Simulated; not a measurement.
## Electronic structure of Mg3ZnO4 in real space

The calculation's input:

```
crystal:
  lattice:
    - [3.023002, -4.276707, 0.0]
    - [3.023002, 4.276707, 0.0]
    - [0.0, 0.0, 3.028076]
  atoms:
    - { symbol: Mg, position: [0.5, 0.5, 0.0] }
    - { symbol: Mg, position: [0.0, 0.5, 0.5] }
    - { symbol: Mg, position: [0.5, 0.0, 0.5] }
    - { symbol: Zn, position: [0.0, 0.0, 0.0] }
    - { symbol: O, position: [0.253177, 0.746823, 0.0] }
    - { symbol: O, position: [0.744074, 0.744074, 0.5] }
    - { symbol: O, position: [0.255926, 0.255926, 0.5] }
    - { symbol: O, position: [0.746823, 0.253177, 0.0] }
basis:
  ecutwfc: 420
kpoints:
  mp_grid: { grid: [6, 6, 8] }
hamiltonian:
  xc: pbe
scf:
  occupations: { method: gaussian, width: 0.02 }
output:
  forces: true
  stress: true
  eigenvalues: true
  write_density: true
  write_potential: true
  elf: true
  volumetric_format: npy
relax:
  adjacent_minimum: "off"
  f_tol: 0.01
  max_steps: 80
  cell: { stress_tol: 0.05 }
```

Command:

```sh
dft run input.yaml --threads 1 --pin off --max-ram 2560MiB --backend cpu --events-out ev --progress --plain --runs-dir out
```

Below, planes, directions and counts refer to the conventional cell (a = 6.04 Å, b = 8.54 Å, c = 3.03 Å, α = 90.00°, β = 90.00°, γ = 90.00°).

The fields are those of the relaxed geometry.

Space group Cmmm; a structure from a database of computed crystals, not necessarily the ambient phase; started from the database_65 prototype, which need not be the ambient phase.

Computed with an electronic-structure code, DFT PBE, scalar-relativistic, plane waves, PAW.

Core electrons are frozen (PAW), and the valence fields are smoothed inside the atomic spheres.

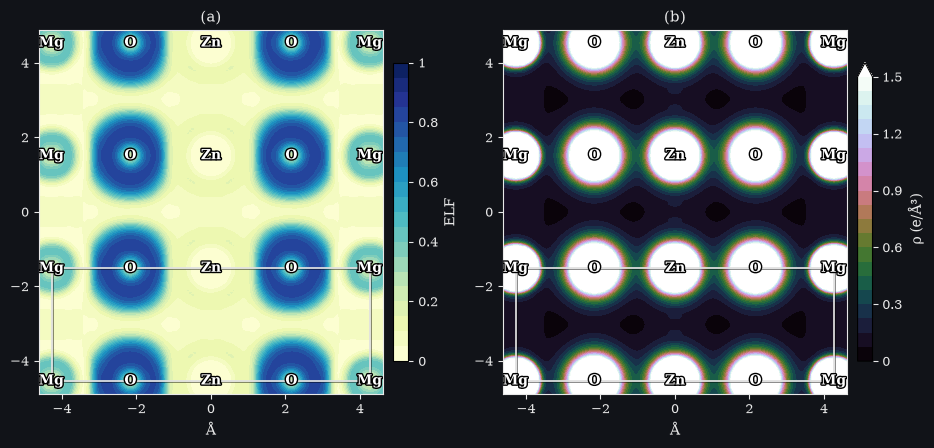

Figure 1. (a) electron localisation function; (b) valence charge density (pseudo) on the (100) plane of the conventional cell.

Question: Interpret the plot.

Answer: Atoms in the plane: Mg, Zn and O.
Mg–O (2.11 Å): the density is about 0.33 e/Å³ at the midpoint; the ELF peaks at about 0.80 in the valence shell of O, 0.6 Å from its nucleus, and is about 0.30 at the midpoint (a largely ionic contact).
Zn–O (2.16 Å): ρ at the midpoint is about 0.4 e/Å³; the ELF peaks at about 0.80 in the valence shell of O, 0.6 Å from its nucleus, and is about 0.20 at the midpoint: no localised pair shows between them.
Between the atoms the lowest density in this plane is 0.06 e/Å³.

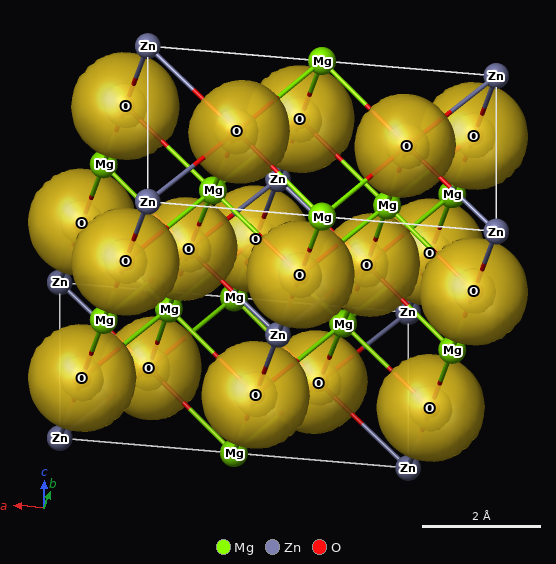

Figure 2. Isosurface of the electron localisation function at 0.7 (yellow), seen at an oblique angle. Only the valence region is drawn (cores and ρ < 0.01 e/Å³ removed). Sticks mark near contacts.

Question: Identify the bonds, lone pairs and shells in this picture.

Answer: The surface consists of eight regions wrapped around O (the valence shell of each), counted in one cell of 16 atoms. Any copies at cell faces, edges or corners count once.

Question: Metal or insulator at this level of theory?

Answer: It is gapped, with a Kohn–Sham gap of 3.2 eV on the k-point mesh, an upper bound to the gap of this method.

Timing: the PBE cell relaxation behind this (8 atoms in its input) took 45 s on one thread of Arm Neoverse V2, with a peak memory of 0.45 GiB. The host was shared, and the program was a development build.
